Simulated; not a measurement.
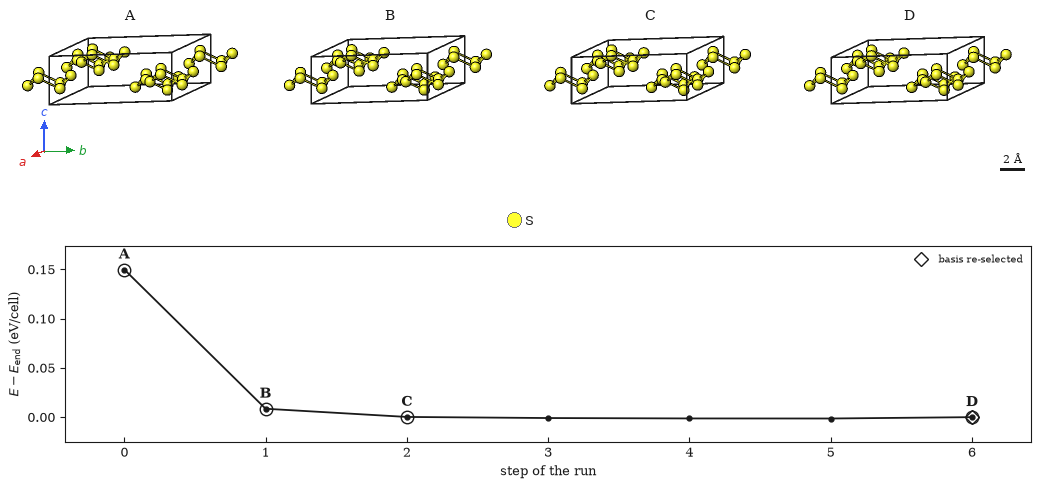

Frames of a relaxation of a crystal of S (set up in R-3), marked on the history of the run. Style: ball-and-stick. Shown: the conventional cell (3 times the calculation's cell), slightly off an axis. Lengths and directions refer to the drawn axes.

Phase: rhombohedral S6.

The calculation used an electronic-structure code, DFT, LDA (PW92), plane waves (420 eV) with PAW, scalar-relativistic.

Input file:
```yaml
crystal:
  lattice:
    - [5.3830001089, 3.1078765619, 1.40833]
    - [-5.3830001089, 3.1078765619, 1.40833]
    - [0.0, -6.2157531238, 1.40833]
  atoms:
    - { symbol: S, position: [0.5845, 0.351, 0.2465] }
    - { symbol: S, position: [0.2465, 0.5845, 0.351] }
    - { symbol: S, position: [0.351, 0.2465, 0.5845] }
    - { symbol: S, position: [0.4155, 0.649, 0.7535] }
    - { symbol: S, position: [0.7535, 0.4155, 0.649] }
    - { symbol: S, position: [0.649, 0.7535, 0.4155] }
hamiltonian:
  xc: lda
  pseudopotentials:
    kind: paw
    paw:
      S: "pseudopotentials/S.paw"
basis:
  ecutwfc: 420
  fft_grid_basis: typed
kpoints:
  mp_grid: { grid: [5, 5, 5], shift: [0, 0, 0] }
magnetization:
  spin_polarized: false
scf:
  occupations: { method: fermi_dirac, width: 0.05 }
relax:
  max_steps: 60
  f_tol: 0.01
  cell: {}
```

Launched with:
```bash
dft run input.yaml --threads 2 --pin off --max-ram 5120MiB --backend cpu --events-out ev --progress --plain --runs-dir out
```

Describe the path.

Answer. The largest moves relative to the cell, 0.10 Å, are those of S1, S2, S3, S4, S5 and S6. S3 goes along [0 −2 −1]. The drawn cell changes as follows: a = b 10.766 → 10.211 Å (−5.2 %), c 4.225 → 4.042 Å (−4.3 %); the volume changes by −13.9 %. Near-neighbour distances that change, for instance: S1–S5 2.067 → 2.073 Å. The space group stays R-3 (No. 148). Over 5 accepted moves (6 points after the start) the energy falls by 0.150 eV per cell of the calculation. The largest force component goes from 0.071 to 0.0021 eV/Å. Pressure: −1.56 GPa at the start and 0.01 GPa at the end. The SCF was repeated once at an unchanged geometry on a basis and grid sized afresh for the cell, which shifted the energy by 1.4 meV per cell of the calculation at most. The program noted that a PAW file was made for another functional than the run's. Cost: 9.2 s on 2 threads of Arm Neoverse V2 (shared host), peak memory 0.39 GiB. Energy changes below include the shifts from bases selected anew. From step 0 to 1: S atoms move most (0.10 Å), volume −12.2 %, energy −0.141 eV per cell of the calculation. From step 1 to 2: S atoms move most (0.02 Å), volume −2.8 %, energy −8.3 meV per cell of the calculation. From step 2 to 6: volume +0.8 %, energy −0.2 meV per cell of the calculation.

| step | E − E(0), meV/atom | largest force component, eV/Å | pressure, GPa | volume, Å³/atom | note |
| --- | --- | --- | --- | --- | --- |
| 0 | 0.00 | 0.0708 | -1.56 | 23.561 |  |
| 1 | -23.55 | 0.1944 | 0.32 | 20.696 |  |
| 2 | -24.94 | 0.0344 | 0.36 | 20.124 |  |
| 3 | -25.13 | 0.0322 | -0.25 | 20.373 |  |
| 4 | -25.20 | 0.0054 | -0.02 | 20.293 |  |
| 5 | -25.21 | 0.0019 | 0.01 | 20.278 |  |
| 6 | -24.98 | 0.0021 | 0.01 | 20.278 | same geometry, new basis |
